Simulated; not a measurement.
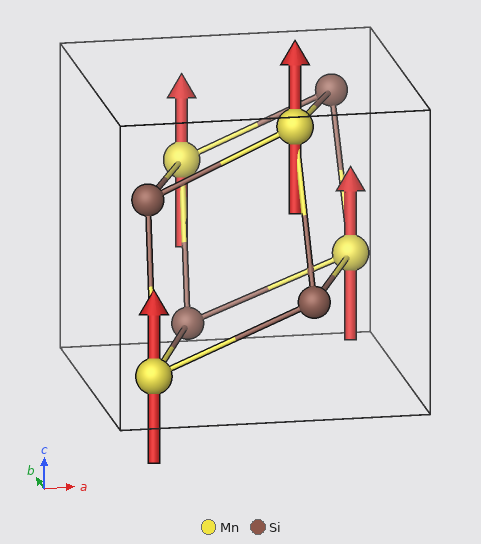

Crystal structure, ball-and-stick style, seen slightly off an axis. The lines enclose the simulation cell; boundary atoms appear with their images. Arrows are the site magnetic moments above 0.25 μB (those induced on non-metal atoms are left out); longer means larger, and red and blue are up and down (without spin-orbit coupling the axis itself is arbitrary).

This is the state reached for MnSi. Results below were computed with an electronic-structure code, DFT PBE, scalar-relativistic, plane waves, PAW; the settings were wavefunction cutoff 420 eV, an 8×8×8 sampling of the Brillouin zone, Gaussian smearing of 0.1 eV, collinear spins.

**What is the magnetic arrangement?**

Ferromagnetic (within this cell). Site moments: 4 Mn +1.0 μB. The net spin moment of the whole cell is 4.0 μB.

The structure comes from a structure based on an entry of the Crystallography Open Database. The cell was then strained or its atoms displaced on purpose. The atoms were relaxed in a fixed cell with the program, DFT PBE, scalar-relativistic, plane waves, PAW.

At this level of theory the cell isn't at rest (stretched, at -11 GPa), so its distances can differ from those at equilibrium, the more so the softer the solid, and its magnetic state may change on relaxation.

Run time: the PBE relaxation behind this (8 atoms in its input) needed 71 s on one thread of Intel Xeon 6975P-C (Granite Rapids), with a peak memory of 0.62 GiB. Command: `dft run input.yaml --threads 1 --pin off --max-ram 2560MiB --backend cpu --events-out ev --progress --plain --runs-dir out`. The host was shared, so the time is rough. The program was a development build.
